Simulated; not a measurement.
**A Fermi-surface study of TeRh (P6_3/mmc)**

```cif
data_structure
_symmetry_space_group_name_H-M 'P 1'
_symmetry_Int_Tables_number 1
_cell_length_a 3.9900
_cell_length_b 3.9900
_cell_length_c 5.6600
_cell_angle_alpha 90.000
_cell_angle_beta 90.000
_cell_angle_gamma 120.000
_cell_volume 78.04
loop_
_atom_site_label
_atom_site_type_symbol
_atom_site_fract_x
_atom_site_fract_y
_atom_site_fract_z
_atom_site_occupancy
Te1 Te 0.33333 0.66667 0.25000 1
Te2 Te 0.66667 0.33333 0.75000 1
Rh1 Rh 0.00000 0.00000 0.00000 1
Rh2 Rh 0.00000 0.00000 0.50000 1
```

Level of theory: DFT PBE, spin-orbit coupling, plane waves, PAW; levels and slopes on a dense k mesh at the converged density. Non-magnetic. With an inversion centre and no moment every band is doubly degenerate; a pair is shown and named once. The levels come from a k mesh of 24×24×12 points. The geometry was not relaxed (residual pressure 6 GPa).

## 1. The sheets

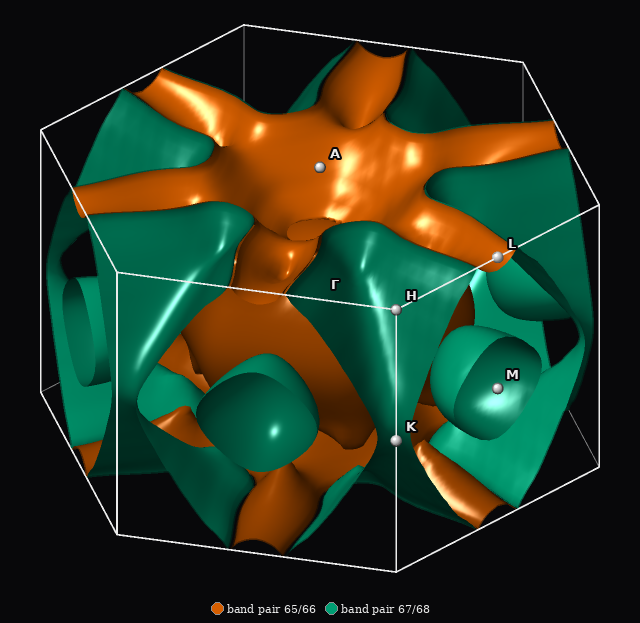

The figure shows the computed Fermi surface of this crystal. Each colour is one band. The brighter face of a sheet looks towards empty states.

Q: Summarise the topology of this Fermi surface.

A: Two doubly degenerate bands cross the Fermi level; this is a three-dimensional metal.

Band pair 65/66: an open hole network that joins neighbouring zones in all directions (23 % of the zone).
Band pair 67/68: three electron pockets centred at M (each 1.7 % of the zone) and two open electron tubes parallel to Γ–A.
A pocket cut by a face of the zone is counted once with the part on the opposite face.
The shape of the surface of band pair 65/66 changes its kind within 0.04 eV of this level, so small parts may appear, vanish, join or separate.

Q: How large are the density of states and the plasma frequency?

A: The density of states at the Fermi level is 2.3 states/eV per primitive cell. The intraband plasma frequency is 4.7 eV in all directions.

## 2. Speeds

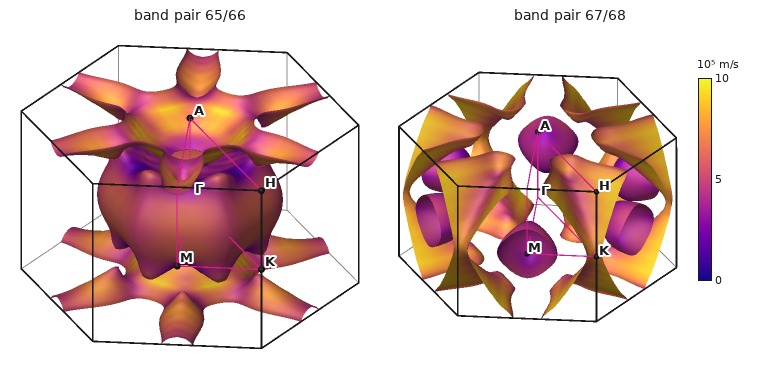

Fermi surface of this crystal, coloured by the Fermi speed.

Q: Give the range and mean of the Fermi speed for each band.

A: Band pair 65/66: 2.0 to 8.0 × 10⁵ m/s over most of the sheet, 5.2 × 10⁵ m/s on average over states. Band pair 67/68: 3.4 to 8.9 × 10⁵ m/s over most of the sheet, 5.7 × 10⁵ m/s on average over states.

## 3. Cuts and bands

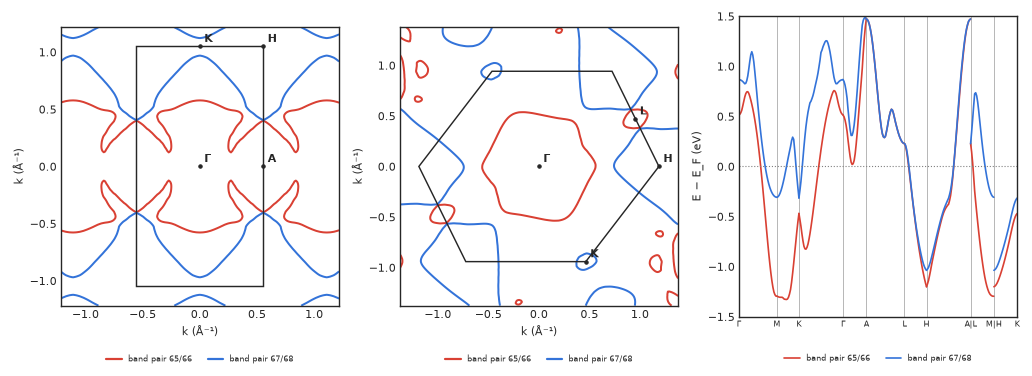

This crystal: cuts through the Fermi surface in the plane through Γ, A and K and the plane through Γ, H and L, and the bands that cross the Fermi level.

Q: Give each band's level at the labelled points, in eV from the Fermi level.

A:
| band | Γ | A | K | H | M | L |
| --- | --- | --- | --- | --- | --- | --- |
| band pair 65/66 | +0.51 | +1.47 | −0.47 | −1.20 | −1.29 | +0.23 |
| band pair 67/68 | +0.87 | +1.47 | −0.32 | −1.04 | −0.31 | +0.23 |

Negative values are filled states.

Necks and pockets thinner than about two mesh steps aren't resolved, so separate pockets may in truth be joined.

Time for the whole run: 13 min on 1 thread of Arm Neoverse V2, on a shared host, peak memory 2.1 GiB.
